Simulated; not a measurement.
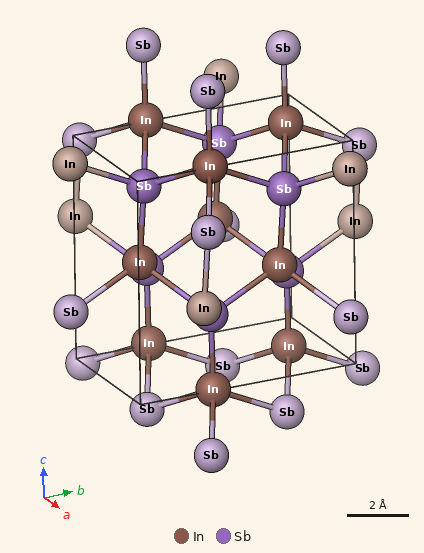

Structure drawing (ball-and-stick), viewed from a general direction. The edges of the conventional unit cell are marked. Periodic images bonded to atoms of the box are shown as well, in fainter colours.

The cell is given by a = 4.65 Å, b = 8.03 Å, c = 7.87 Å, α = 90.00°, β = 91.67°, γ = 90.00°.

Determine the stoichiometry.

Answer. InSb. The cell holds 4 In, 4 Sb, counting shared atoms by their share.

Give the crystal system and centring.

Answer. Base-centred monoclinic.

What lies around Sb?

Answer. Four In in a distorted tetrahedral arrangement at about 2.7 to 3.1 Å.

What kind of network do the bonds form?

Answer. The bonds build a three-dimensional framework.

The structure comes from a structure listed in the Materials Project. The cell was then strained or its atoms displaced on purpose. An electronic-structure calculation with the program was run on it.

At this level of theory the cell isn't at rest (force components up to 1.3 eV/Å), so its distances can differ from those at equilibrium, the more so the softer the solid.

Timing: the PBE single point behind this (4 atoms in its input) took 49 s on one thread (processor not recorded). The program was a development build.
